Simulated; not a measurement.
# MoSe₂: a line through a two-coordinate scan

One line of a two-coordinate grid on MoSe₂ (R3m, No. 160; 3 atoms in the cell): lattice constant a (and b) is varied, at lattice constant c = 19.90 Å.

Computed with an electronic-structure code (DFT PBE+D3(BJ), scalar-relativistic, plane waves, PAW, unless a step's input says otherwise).

20 further runs of the same task are left out: 20 set aside as unsound or not needed.

### 1 The structure to begin with

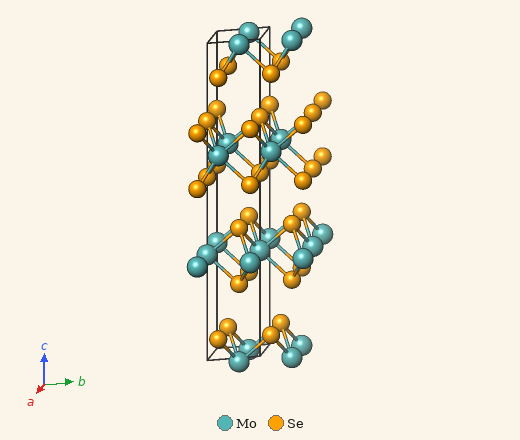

The starting structure, seen slightly off an axis (molybdenum teal, selenium orange). 2×2×1 cells are drawn. The cell drawn here is the conventional one.

Coordinates:

```cif
data_structure
_symmetry_space_group_name_H-M 'R3m:H'
_symmetry_Int_Tables_number 160
_cell_length_a 3.2824
_cell_length_b 3.2824
_cell_length_c 18.9904
_cell_angle_alpha 90.000
_cell_angle_beta 90.000
_cell_angle_gamma 120.000
_cell_volume 177.19
loop_
_atom_site_label
_atom_site_type_symbol
_atom_site_symmetry_multiplicity
_atom_site_Wyckoff_symbol
_atom_site_fract_x
_atom_site_fract_y
_atom_site_fract_z
_atom_site_occupancy
Mo1 Mo 3 a 0.00000 0.00000 0.33315 1
Se1 Se 3 a 0.66667 0.33333 0.08786 1
Se2 Se 3 a 0.33333 0.66667 0.24523 1
```

It is the result of an earlier relaxation at this level (volume 19.69 Å³/atom; gap on the mesh: 0.85 eV).

### 2 What is varied

The energy is mapped over the lattice constants a and c of the conventional cell.

The axes are (1) lattice constant a (and b): 7 values from 3.118 to 3.446 Å; (2) lattice constant c: 7 values from 16.26 to 21.73 Å.

Nothing else is relaxed (fractional coordinates fixed). Energies count from the relaxed crystal. Points are written as (first, second).

### 3 The run at (3.118 Å, 19.90 Å)

input.yaml reads:

```yaml
crystal:
  lattice:
    - [1.5591, 0.9001468047, 6.6339666667]
    - [-1.5591, 0.9001468047, 6.6339666667]
    - [0.0, -1.8002936094, 6.6339666667]
  atoms:
    - { symbol: Mo, position: [0.6668514885, 0.6668514885, 0.6668514885] }
    - { symbol: Se, position: [0.2454751584, 0.2454751584, 0.2454751584] }
    - { symbol: Se, position: [0.4214400198, 0.4214400198, 0.4214400198] }
basis:
  ecutwfc: 420
kpoints:
  mp_grid: { grid: [9, 9, 9] }
hamiltonian:
  xc: pbe
  pseudopotentials: { kind: paw, paw: { folder: soft_1 } }
  dispersion: d3bj
scf:
  occupations: { method: gaussian, width: 0.05 }
output:
  forces: true
  stress: true
  eigenvalues: true
```

Launch:

```sh
> dft run input.yaml --threads 1 --pin off --max-ram 2048MiB --backend cpu --events-out ev --progress --plain --runs-dir out
```

The program printed, cut to the lines that bear on the results:

```text
Warning: RAYON_NUM_THREADS=1 ignored (pool sized by the plan → 1); use --threads N
[...]
Pseudopotentials: kind: paw
Pseudopotential: Mo, paw, valence charge 14, recommended cutoff 420 eV (normal), <dir>
Pseudopotential: Se, paw, valence charge 16, recommended cutoff 420 eV (normal), <dir>
Functional definition: PBE
[...]
Crystal: 3 atoms, lattice volume = 55.861 Å³
Basis set: ecut = 420 eV, 1097 PW (Γ), FFT grids on a1−a3, a2−a3, a3, exchange–correlation on 48×48×96 points (8 copies of the dense FFT grid, shifted against one another)
Bands: 28, of which v1, the nominal top of the filled ones, is band 23 counted from 1 (22 counted from 0)
Symmetry: 6 space group operations
Space group: R3m (ITA 160), of the structure as read, at distance tolerance 3.8e-5 Å
k-points: 85 of 729 (time reversal used)
[...]
SCF iter   1: F=—  HF=-15898.517482 eV  |F-HF|=—  |Δ(HF+E_count)|=         —  Δρ=4.72e-2  dr2=5.82e0  ethr=3.10e-3  ⟨swp⟩=6.0  Hψ=9673  notcnv=0
[...]
SCF iter  10: F=-15897.410037 eV  HF=-15897.410037 eV  |F-HF|=8.39e-9  |Δ(HF+E_count)|=   1.47e-9  Δρ=6.38e-6  dr2=1.70e-8  ethr=2.17e-10  ⟨swp⟩=3.9  Hψ=10397  notcnv=0
[...]
SCF converged after 10 iterations
Free energy (F): -15897.410037 eV
[...]
E sigma→0 (E₀):  -15897.410037 eV
Fermi energy:    13.666895 eV
[...]
--- Forces (eV/Å), atoms counted from 1 ---
  atom   1  Mo     0.00000000    -0.00000000    -0.00263679
  atom   2  Se     0.00000000     0.00000000     0.25096232
  atom   3  Se     0.00000000     0.00000000    -0.24826091
[...]
--- Stress (GPa, compression-positive) ---
       11.806905       0.000000       0.000000
        0.000000      11.806905      -0.000000
        0.000000       0.000000      -3.176465
  P = ⅓ Tr σ = 6.8124 GPa (68.124 kbar)
--- Band table (eV; the first three rows and the last of 85) ---
[...]
```

Run time: 24 s. Hardware: 1 thread of Arm Neoverse N1, shared host; peak memory 0.36 GiB.

That is 77 meV/atom from the zero.

### 4 The run at (3.173 Å, 19.90 Å)

input.yaml: that of step 3 with these lines changed.

```diff
@@ -2,5 +2,5 @@
   lattice:
-    - [1.5591, 0.9001468047, 6.6339666667]
-    - [-1.5591, 0.9001468047, 6.6339666667]
-    - [0.0, -1.8002936094, 6.6339666667]
+    - [1.58645, 0.9159373345, 6.6339666667]
+    - [-1.58645, 0.9159373345, 6.6339666667]
+    - [0.0, -1.8318746691, 6.6339666667]
   atoms:
```

Launch:

```sh
> dft run input.yaml --threads 1 --pin off --max-ram 2048MiB --backend cpu --events-out ev --progress --plain --runs-dir out
```

The program printed, cut to the lines that bear on the results:

```text
Warning: RAYON_NUM_THREADS=1 ignored (pool sized by the plan → 1); use --threads N
[...]
Pseudopotentials: kind: paw
Pseudopotential: Mo, paw, valence charge 14, recommended cutoff 420 eV (normal), <dir>
Pseudopotential: Se, paw, valence charge 16, recommended cutoff 420 eV (normal), <dir>
Functional definition: PBE
[...]
Crystal: 3 atoms, lattice volume = 57.838 Å³
Basis set: ecut = 420 eV, 1139 PW (Γ), FFT grids on a1−a3, a2−a3, a3, exchange–correlation on 48×48×96 points (8 copies of the dense FFT grid, shifted against one another)
Bands: 28, of which v1, the nominal top of the filled ones, is band 23 counted from 1 (22 counted from 0)
Symmetry: 6 space group operations
Space group: R3m (ITA 160), of the structure as read, at distance tolerance 3.9e-5 Å
k-points: 85 of 729 (time reversal used)
[...]
SCF iter   1: F=—  HF=-15898.498651 eV  |F-HF|=—  |Δ(HF+E_count)|=         —  Δρ=4.47e-2  dr2=4.84e0  ethr=3.10e-3  ⟨swp⟩=6.0  Hψ=9544  notcnv=0
[...]
SCF iter  10: F=-15897.517435 eV  HF=-15897.517435 eV  |F-HF|=1.03e-8  |Δ(HF+E_count)|=   1.35e-7  Δρ=4.07e-6  dr2=8.51e-9  ethr=2.17e-10  ⟨swp⟩=4.8  Hψ=8844  notcnv=0
[...]
SCF converged after 10 iterations
Free energy (F): -15897.517435 eV
[...]
E sigma→0 (E₀):  -15897.517435 eV
Fermi energy:    13.072975 eV
[...]
--- Forces (eV/Å), atoms counted from 1 ---
  atom   1  Mo    -0.00000000     0.00000000    -0.00216226
  atom   2  Se    -0.00000000    -0.00000000     0.57507284
  atom   3  Se     0.00000000     0.00000000    -0.57292524
[...]
--- Stress (GPa, compression-positive) ---
        5.780910       0.000000      -0.000000
        0.000000       5.780910       0.000000
       -0.000000       0.000000      -6.415689
  P = ⅓ Tr σ = 1.7154 GPa (17.154 kbar)
--- Band table (eV; the first three rows and the last of 85) ---
[...]
```

Wall time 24 s (1 thread of Arm Neoverse N1, shared host); peak memory 0.37 GiB.

Energy on the map's scale: 41 meV/atom.

### 5 Grid point (3.228 Å, 19.90 Å)

input.yaml: that of step 4 with these lines changed.

```diff
@@ -2,5 +2,5 @@
   lattice:
-    - [1.58645, 0.9159373345, 6.6339666667]
-    - [-1.58645, 0.9159373345, 6.6339666667]
-    - [0.0, -1.8318746691, 6.6339666667]
+    - [1.61385, 0.9317567319, 6.6339666667]
+    - [-1.61385, 0.9317567319, 6.6339666667]
+    - [0.0, -1.8635134639, 6.6339666667]
   atoms:
```

Launch:

```sh
> dft run input.yaml --threads 1 --pin off --max-ram 2048MiB --backend cpu --events-out ev --progress --plain --runs-dir out
```

The program printed, cut to the lines that bear on the results:

```text
[...]
SCF converged after 10 iterations
Free energy (F): -15897.556942 eV
[...]
E sigma→0 (E₀):  -15897.556942 eV
Fermi energy:    12.498237 eV
[...]
--- Forces (eV/Å), atoms counted from 1 ---
  atom   1  Mo     0.00000000     0.00000000    -0.00187814
  atom   2  Se     0.00000000    -0.00000000     0.86299336
  atom   3  Se     0.00000000     0.00000000    -0.86111574
[...]
--- Stress (GPa, compression-positive) ---
        0.655768       0.000000       0.000000
        0.000000       0.655768       0.000000
        0.000000       0.000000      -9.088097
  P = ⅓ Tr σ = -2.5922 GPa (-25.922 kbar)
--- Band table (eV; the first three rows and the last of 85) ---
[...]
```

It took 24 s on 1 thread of Arm Neoverse N1, shared host; peak memory 0.37 GiB.

On the map this point reads 28 meV/atom.

### 6 Point (3.282 Å, 19.90 Å)

input.yaml: that of step 5 with these lines changed.

```diff
@@ -2,5 +2,5 @@
   lattice:
-    - [1.61385, 0.9317567319, 6.6339666667]
-    - [-1.61385, 0.9317567319, 6.6339666667]
-    - [0.0, -1.8635134639, 6.6339666667]
+    - [1.6411803872, 0.9475359383, 6.6339666667]
+    - [-1.6411803872, 0.9475359383, 6.6339666667]
+    - [0.0, -1.8950718767, 6.6339666667]
   atoms:
```

Launch:

```sh
> dft run input.yaml --threads 1 --pin off --max-ram 2048MiB --backend cpu --events-out ev --progress --plain --runs-dir out
```

The program printed, cut to the lines that bear on the results:

```text
Warning: RAYON_NUM_THREADS=1 ignored (pool sized by the plan → 1); use --threads N
[...]
Pseudopotentials: kind: paw
Pseudopotential: Mo, paw, valence charge 14, recommended cutoff 420 eV (normal), <dir>
Pseudopotential: Se, paw, valence charge 16, recommended cutoff 420 eV (normal), <dir>
Functional definition: PBE
[...]
Crystal: 3 atoms, lattice volume = 61.898 Å³
Basis set: ecut = 420 eV, 1217 PW (Γ), FFT grids on a1−a3, a2−a3, a3, exchange–correlation on 48×48×96 points (8 copies of the dense FFT grid, shifted against one another)
Bands: 28, of which v1, the nominal top of the filled ones, is band 23 counted from 1 (22 counted from 0)
Symmetry: 6 space group operations
Space group: R3m (ITA 160), of the structure as read, at distance tolerance 4.0e-5 Å
k-points: 85 of 729 (time reversal used)
[...]
SCF iter   1: F=—  HF=-15898.322074 eV  |F-HF|=—  |Δ(HF+E_count)|=         —  Δρ=4.15e-2  dr2=3.38e0  ethr=3.10e-3  ⟨swp⟩=5.9  Hψ=9315  notcnv=0
[...]
SCF iter  10: F=-15897.536838 eV  HF=-15897.536838 eV  |F-HF|=3.88e-9  |Δ(HF+E_count)|=   2.49e-7  Δρ=5.07e-6  dr2=2.23e-8  ethr=2.17e-10  ⟨swp⟩=4.7  Hψ=9181  notcnv=0
[...]
SCF converged after 10 iterations
Free energy (F): -15897.536838 eV
[...]
E sigma→0 (E₀):  -15897.536838 eV
Fermi energy:    11.961402 eV
[...]
--- Forces (eV/Å), atoms counted from 1 ---
  atom   1  Mo     0.00000000     0.00000000    -0.00171288
  atom   2  Se     0.00000000    -0.00000000     1.11615096
  atom   3  Se     0.00000000     0.00000000    -1.11436876
[...]
--- Stress (GPa, compression-positive) ---
       -3.674077       0.000000      -0.000000
        0.000000      -3.674077       0.000000
        0.000000       0.000000     -11.257537
  P = ⅓ Tr σ = -6.2019 GPa (-62.019 kbar)
--- Band table (eV; the first three rows and the last of 85) ---
[... band rows left out ...]
[...]
```

Wall time 24 s (1 thread of Arm Neoverse N1, shared host); peak memory 0.37 GiB.

That is 35 meV/atom from the zero.

### 7 The run at (3.337 Å, 19.90 Å)

input.yaml: that of step 6 with these lines changed.

```diff
@@ -2,5 +2,5 @@
   lattice:
-    - [1.6411803872, 0.9475359383, 6.6339666667]
-    - [-1.6411803872, 0.9475359383, 6.6339666667]
-    - [0.0, -1.8950718767, 6.6339666667]
+    - [1.66855, 0.9633377916, 6.6339666667]
+    - [-1.66855, 0.9633377916, 6.6339666667]
+    - [0.0, -1.9266755833, 6.6339666667]
   atoms:
```

Launch:

```sh
> dft run input.yaml --threads 1 --pin off --max-ram 2048MiB --backend cpu --events-out ev --progress --plain --runs-dir out
```

The program printed, cut to the lines that bear on the results:

```text
Warning: RAYON_NUM_THREADS=1 ignored (pool sized by the plan → 1); use --threads N
[...]
Pseudopotentials: kind: paw
Pseudopotential: Mo, paw, valence charge 14, recommended cutoff 420 eV (normal), <dir>
Pseudopotential: Se, paw, valence charge 16, recommended cutoff 420 eV (normal), <dir>
Functional definition: PBE
[...]
Crystal: 3 atoms, lattice volume = 63.980 Å³
Basis set: ecut = 420 eV, 1265 PW (Γ), FFT grids on a1−a3, a2−a3, a3, exchange–correlation on 48×48×96 points (8 copies of the dense FFT grid, shifted against one another)
Bands: 28, of which v1, the nominal top of the filled ones, is band 23 counted from 1 (22 counted from 0)
Symmetry: 6 space group operations
Space group: R3m (ITA 160), of the structure as read, at distance tolerance 4.0e-5 Å
k-points: 85 of 729 (time reversal used)
[...]
SCF iter   1: F=—  HF=-15898.175309 eV  |F-HF|=—  |Δ(HF+E_count)|=         —  Δρ=4.05e-2  dr2=2.86e0  ethr=3.10e-3  ⟨swp⟩=6.0  Hψ=9221  notcnv=0
[...]
SCF iter  10: F=-15897.464568 eV  HF=-15897.464568 eV  |F-HF|=9.48e-9  |Δ(HF+E_count)|=   2.31e-7  Δρ=6.18e-6  dr2=3.30e-8  ethr=2.17e-10  ⟨swp⟩=5.2  Hψ=9349  notcnv=0
[...]
SCF converged after 10 iterations
Free energy (F): -15897.464568 eV
[...]
E sigma→0 (E₀):  -15897.464568 eV
Fermi energy:    11.466605 eV
[...]
--- Forces (eV/Å), atoms counted from 1 ---
  atom   1  Mo     0.00000000     0.00000000    -0.00174180
  atom   2  Se     0.00000000    -0.00000000     1.33809970
  atom   3  Se     0.00000000     0.00000000    -1.33627067
[...]
--- Stress (GPa, compression-positive) ---
       -7.336045       0.000000       0.000000
        0.000000      -7.336045       0.000000
       -0.000000       0.000000     -12.999528
  P = ⅓ Tr σ = -9.2239 GPa (-92.239 kbar)
--- Band table (eV; the first three rows and the last of 85) ---
[... band rows left out ...]
[...]
```

Wall time 27 s (1 thread of Arm Neoverse N1, shared host); peak memory 0.38 GiB.

On the map this point reads 59 meV/atom.

[end of part 1 of 2]
